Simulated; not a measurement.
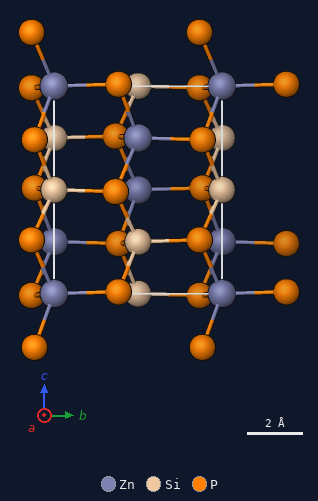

Starting frame of a dynamics run of a 16-atom cell of ZnSiP₂ (set up in I-42d). The picture is a ball-and-stick view of the simulation cell, seen along the a axis. Bonds to atoms that aren't drawn are left out.

All numbers below come from an electronic-structure code, DFT PBEsol, scalar-relativistic, plane waves, PAW.

Input file:
```yaml
crystal:
  lattice:
    - [2.7044964916, 2.7044964916, -5.2646676057]
    - [2.7044964916, 2.7044964916, 5.2646676057]
    - [5.4089929832, -5.4089929832, 0.0]
  atoms:
    - { symbol: Zn, position: [0.0, 0.0, 0.0] }
    - { symbol: Zn, position: [0.5, 0.5, 0.5] }
    - { symbol: Zn, position: [0.0, 0.5, 0.75] }
    - { symbol: Zn, position: [0.5, 0.0, 0.25] }
    - { symbol: Si, position: [0.5, 0.5, 0.0] }
    - { symbol: Si, position: [0.0, 0.0, 0.5] }
    - { symbol: Si, position: [0.0, 0.5, 0.25] }
    - { symbol: Si, position: [0.5, 0.0, 0.75] }
    - { symbol: P, position: [0.1336506, 0.3836506, 0.0086506] }
    - { symbol: P, position: [0.6336506, 0.8836506, 0.5086506] }
    - { symbol: P, position: [0.6163494, 0.8663494, 0.9913494] }
    - { symbol: P, position: [0.1163494, 0.3663494, 0.4913494] }
    - { symbol: P, position: [0.6163494, 0.3663494, 0.7586506] }
    - { symbol: P, position: [0.1163494, 0.8663494, 0.2586506] }
    - { symbol: P, position: [0.6336506, 0.3836506, 0.2413494] }
    - { symbol: P, position: [0.1336506, 0.8836506, 0.7413494] }
basis:
  ecutwfc: 420
kpoints:
  mp_grid: { grid: [2, 2, 2], shift: [0.5, 0.5, 0.5] }
hamiltonian:
  xc: pbesol
scf:
  occupations: { method: fermi_dirac, width: 0.0689 }
  lower_state_search: "off"
  convergence: { dr2_threshold: 1.0e-07 }
output:
  forces: true
  stress: true
md:
  timestep: 12.0
  n_steps: 30
  ensemble: nve
  temperature: 800.0
  initial_velocities: maxwell_boltzmann
  seed: 37803
```

Command:
```bash
dft run input.yaml --threads 4 --pin off --max-ram 5120MiB --backend cpu --events-out ev --progress --plain --runs-dir out
```

> Predict how the run goes.

The mean temperature in the second half is 394 K (standard deviation 104 K). The potential energy in the second half lies on average 55.3 meV per atom above the first frame. The mean pressure there is −1.6 GPa. Root-mean-square distances from the starting positions over the second half, with the common drift of all atoms taken out: P 0.14 Å, Si 0.13 Å, Zn 0.12 Å. That is small against the typical shortest distance between atoms in the first frame, about 2.3 Å: the atoms vibrate about their sites and the arrangement holds. The total energy moves between 0 and 9.2 meV per atom from its start, in jumps that begin near 0 fs. That is too much for reliable dynamics. The time step of 12 fs is long for the fastest vibrations here (lightest element silicon).

Along the run (each row but the first and the last is the mean over the interval that it begins):

```csv
time (fs),potential energy (meV/atom),T (K),p (GPa)
0.0,0.0,800,-1.8
36.0,59.2,361,-1.4
72.0,61.4,347,-1.7
108.0,50.6,429,-1.6
144.0,55.8,389,-1.8
180.0,50.8,431,-1.6
216.0,59.0,366,-1.7
252.0,51.1,423,-1.7
288.0,62.2,343,-1.6
324.0,52.2,418,-1.7
360.0,58.2,371,-1.5
```

The paths of the atoms, magnified 2 times:

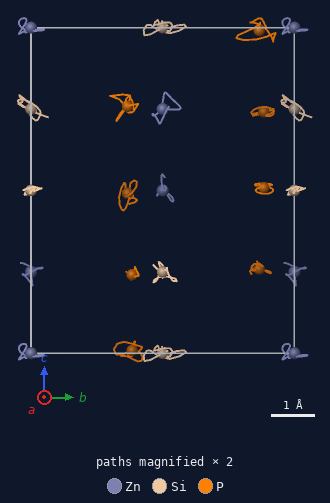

Cost: the PBEsol dynamics run behind this (16 atoms in its input) needed 57 s of wall time on 4 threads (processor not recorded). The program was a development build.
